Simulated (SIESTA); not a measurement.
# A series of single points on AlNi3

System: AlNi3 (Pm-3m, 4 atoms in the cell).
Method: Kohn-Sham DFT of a periodic cell, PBE, PseudoDojo 0.4 standard, converted to PSML, spin-polarised (SIESTA 5.4.2).

The 7 runs differ only in the geometry, by an even scaling of the cell at fixed fractional positions. The structure derives from a Materials Project entry.

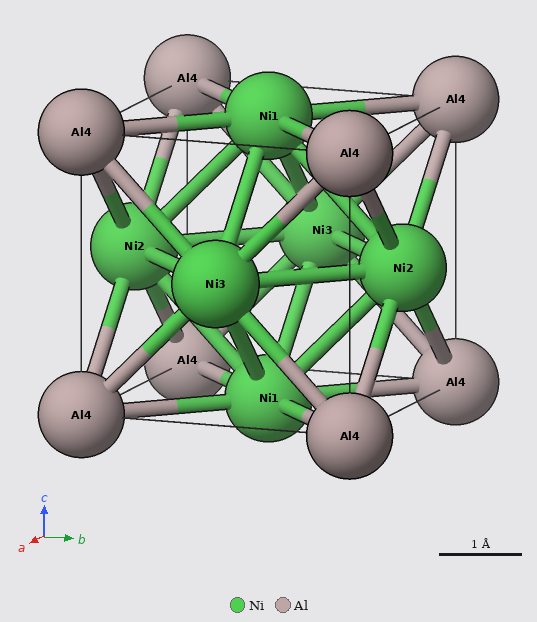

Figure 1. The structure of run 4 (ball-and-stick view of the cell of the calculation, seen slightly off an axis; atoms are numbered from 1 in the order of the input). An atom can appear more than once, as a periodic image.

**Input of run 4**
```
SystemName                      AlNi3
SystemLabel                     AlNi3
NumberOfSpecies                 2
NumberOfAtoms                   4
%block ChemicalSpeciesLabel
  1  28 Ni
  2  13 Al
%endblock ChemicalSpeciesLabel

LatticeConstant                 1.0 Ang
%block LatticeVectors
     3.5230547267     0.0000000000     0.0000000000
     0.0000000000     3.5230547267     0.0000000000
     0.0000000000     0.0000000000     3.5230547267
%endblock LatticeVectors
AtomicCoordinatesFormat         Fractional
%block AtomicCoordinatesAndAtomicSpecies
     0.5000000000     0.5000000000     0.0000000000  1  Ni
     0.5000000000     0.0000000000     0.5000000000  1  Ni
     0.0000000000     0.5000000000     0.5000000000  1  Ni
     0.0000000000     0.0000000000     0.0000000000  2  Al
%endblock AtomicCoordinatesAndAtomicSpecies

%block kgrid.MonkhorstPack
    8   0   0  0.0
    0   8   0  0.0
    0   0   8  0.0
%endblock kgrid.MonkhorstPack
XC.Functional                   GGA
XC.Authors                      PBE
PAO.BasisSize                   DZP
PAO.EnergyShift                 0.003 Ry
Mesh.Cutoff                     800 Ry
Spin                            polarized
%block DM.InitSpin
    1   1.000
    2   1.000
    3   1.000
    4   0.000
%endblock DM.InitSpin
OccupationFunction              FD
ElectronicTemperature           0.05 eV
MaxSCFIterations                200
SCF.MustConverge                false
SCF.Mixer.Method                Pulay
SCF.Mixer.Weight                0.1
SCF.Mixer.History               10
SCF.DM.Tolerance                5.0e-05
SCF.H.Tolerance                 1.0e-03 eV
WriteForces                     true
Charge.Mulliken                 end
Charge.Hirshfeld                end
Charge.Voronoi                  end
SaveRho                         true
SaveElectrostaticPotential      true
%block PAO.Basis
  Ni 5
  n=3 0 2
    2.432 0.000
  n=4 0 2
    7.095 0.000
  n=3 1 2
    2.716 0.000
  n=4 1 1
    7.095
  n=3 2 2
    4.466 0.000
%endblock PAO.Basis
```

Command:
```bash
siesta AlNi3.fdf > AlNi3.out 2>&1
```

Run 5 has the same physical settings and fractional positions; its lattice vectors (Å) are:
```
   3.546387    0.000000    0.000000
   0.000000    3.546387    0.000000
   0.000000    0.000000    3.546387
```

**Results, with one run withheld**

| run | volume per atom (Å³) | free energy per atom, from the lowest run given (meV) | pressure (GPa) |
| --- | --- | --- | --- |
| 1 | 10.276 | 60.70 | 21.05 |
| 2 | 10.495 | 35.10 | 16.27 |
| 3 | 10.713 | 16.68 | 10.73 |
| 4 | 10.932 | 5.76 | 5.68 |
| 5 | 11.151 | ? | ? |
| 6 | 11.369 | 0.00 | −1.06 |
| 7 | 11.588 | 3.62 | −4.35 |

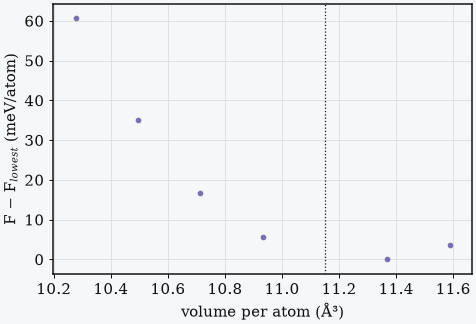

Figure 2. Free energy per atom of the runs given; the dotted line marks run 5.

Estimate the energy of run 5 from the others.

A cubic polynomial in V^(−2/3) (the Birch–Murnaghan form), fitted to the 6 runs given, misses them by at most 0.26 meV per atom. With x = V^(−2/3) − 0.20367 Å⁻², it reads F = 7.8492 + 3495 x + 3.8232e+05 x² + 2.9937e+06 x³ (meV per atom). At run 5 it gives 0.35 meV per atom, and the run itself gives 0.63. The slope of the fit gives a pressure −dF/dV of 2.03 GPa there, and the run prints 2.10 GPa. The two needn't agree exactly: the fit is approximate, and the printed stress carries an error of its own. The fit has its minimum at 11.280 Å³ per atom, where V d²F/dV² gives 169 GPa: the bulk modulus at this level, since symmetry fixes the shape and the positions.

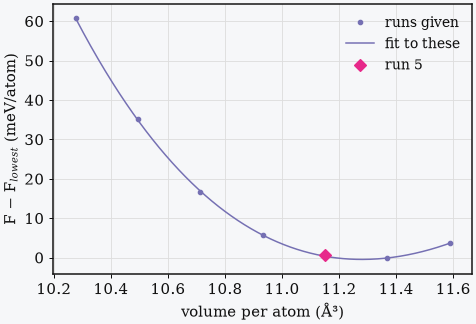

Figure 3. The fit and the withheld run.

**Some lines of the output (run 5)**
```
[...]
outcell: Cell volume (Ang**3)        :     44.6024
stepf: Fermi-Dirac step function
siesta: Etot    =    -13752.303610
siesta: FreeEng =    -13752.329065
        iscf     Eharris(eV)        E_KS(eV)     FreeEng(eV)     dDmax    Ef(eV) dHmax(eV)
siesta: E_KS(eV) =           -13760.9183
siesta: E_KS - E_eggbox =    -13760.9183
siesta: Etot    =    -13760.918305
siesta: FreeEng =    -13760.947820
siesta:         Fermi =      -5.995874
siesta: Cell volume =         44.602412 Ang**3
    Orbital volume contribution        =           4.106196 eV
```

Notes: Points of doubt noted for this run: mulliken charges of long orbitals. With a small basis of atomic orbitals these values can differ much from converged plane-wave results.

Time and hardware: 7 timed runs behind this (PBE single point; inputs of 4 atoms) needed 3.6 to 4.1 min of wall time each (median 3.8 min), on one thread of AMD EPYC 9R45 (Zen 5). The hosts were shared with other jobs.
